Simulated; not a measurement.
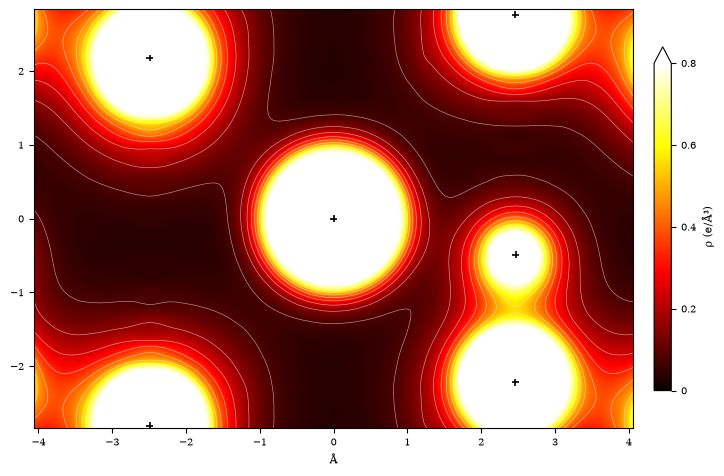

The valence electron density on a plane through atoms (crosses mark nuclei in the plane).

Level of theory: DFT, PBE, plane waves, PAW.

Candidates:
A. SrGaGeH, a = 7.43 Å, b = 4.21 Å, c = 4.98 Å, α = 90.00°, β = 90.00°, γ = 90.00°. Space group Cm; a cell that goes back to a database of computed crystals (as listed there, or changed since), not necessarily the ambient phase; started from the database structure prototype, which need not be the ambient phase; changed on purpose from its base cell (uniaxial y strain +1.8%).
B. TiO₂, a = 3.80 Å, b = 3.80 Å, c = 9.70 Å, α = 90.00°, β = 90.00°, γ = 90.00°. Space group I4₁/amd; a cell that goes back to a database of computed crystals (as listed there, or changed since), not necessarily the ambient phase; started from the database structure prototype, which need not be the ambient phase; computed without spin polarisation.
C. KHO, a = 3.83 Å, b = 10.48 Å, c = 3.97 Å, α = 90.00°, β = 90.00°, γ = 89.92°. Space group P2₁; a cell that goes back to a database of computed crystals (as listed there, or changed since), not necessarily the ambient phase; started from the database structure prototype, which need not be the ambient phase; changed on purpose from its base cell (uniaxial x strain -2.5%); not relaxed (largest force 0.4 eV/Å); computed pressure about 3 GPa in this cell.

> Which candidate gave the map?

Candidate A: SrGaGeH on the (010) plane of the conventional cell, which holds Sr, Ga, Ge and H. Ga–H (1.73 Å): the density is about 0.61 e/Å³ at the midpoint. Sr–H (2.52 Å): ρ is about 0.19 e/Å³ halfway.

Wall times: PBE single point (2 runs, 4 to 6 atoms), 7.6 to 15 s each; PBE relaxation (6 atoms), 13 s. They ran on 4 threads of Arm Neoverse V1 or Arm Neoverse V2. Launch command of the longest: `dft run input.yaml --threads 4 --pin off --max-ram 4608MiB --backend cpu --events-out ev --progress --plain --runs-dir out`. Each time covers all that its run computed. The hosts were shared with other jobs. The program was a development build.
